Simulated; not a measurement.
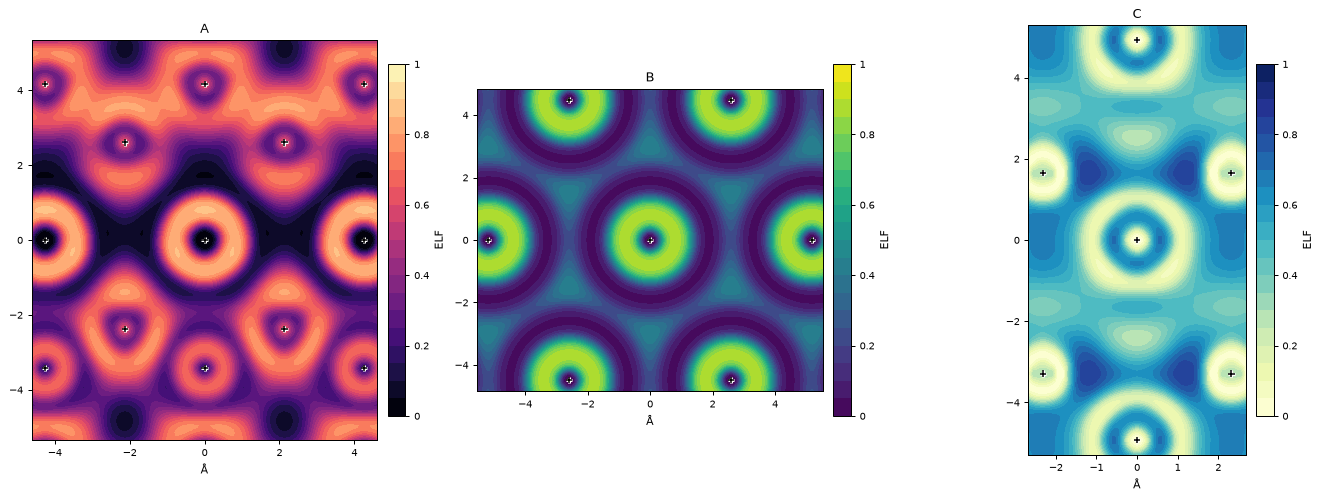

The ELF of 3 systems, each on a plane through atoms (crosses mark nuclei in the plane).

These are results of Kohn-Sham DFT of a periodic cell, PBE, built-in PAW, not measurements.

System 1: LaSi3Ru, the (100) plane of the conventional cell. Space group I4mm; a cell that goes back to a database of computed crystals (as listed there, or changed since), not necessarily the ambient phase.

```
La Ru Si
1.0
     4.26546    0.00000    0.00000
     0.00000    4.26546    0.00000
     0.00000    0.00000    9.96447
La Ru Si
2 2 6
Cartesian
  0.0000 0.0000 9.9574
  2.1327 2.1327 4.9752
  0.0000 0.0000 6.5332
  2.1327 2.1327 1.5510
  0.0000 2.1327 2.5973
  2.1327 0.0000 7.5796
  2.1327 0.0000 2.5973
  0.0000 2.1327 7.5796
  0.0000 0.0000 4.1625
  2.1327 2.1327 9.1447
```

System 2: TiAl, the (110) plane of the conventional cell. Space group P-6m2; a cell that goes back to a database of computed crystals (as listed there, or changed since), not necessarily the ambient phase; computed pressure about 3 GPa in this cell.

System 3: Rb, the (111) plane of the conventional cell. Space group Fm-3m; a cell that goes back to a database of computed crystals (as listed there, or changed since), not necessarily the ambient phase.

```xyz
4
Lattice="7.3280 0.0000 0.0000 0.0000 7.3280 0.0000 0.0000 0.0000 7.3280" Properties=species:S:1:pos:R:3 pbc="T T T"
Rb    0.0000    0.0000    0.0000
Rb    3.6640    3.6640    0.0000
Rb    3.6640    0.0000    3.6640
Rb    0.0000    3.6640    3.6640
```

Question: Match each panel to its system.

Answer: Panel A is system 1, LaSi3Ru: the plane holds La, Ru and Si. Si–Ru (2.38 Å): the ELF peaks at about 0.80 in the valence shell of Si, 0.8 Å from its nucleus, and is about 0.45 at the midpoint. Panel B is system 3, Rb: the plane holds Rb. Rb–Rb (5.18 Å): the ELF is about 0.25 at the midpoint: no localised pair shows between them. Panel C is system 2, TiAl: the plane holds Ti and Al. Ti–Al (2.85 Å): the ELF is about 0.40 at the midpoint.

Cost: 3 timed runs behind this (PBE single point) took 0.79 to 14 s of wall time each, on 2 threads of Arm Neoverse V1. Launch command: `dft run input.yaml --threads 2 --pin off --max-ram 5120MiB --backend cpu --events-out ev --progress --plain --runs-dir out`. The hosts were shared with other jobs. The program was a development build.
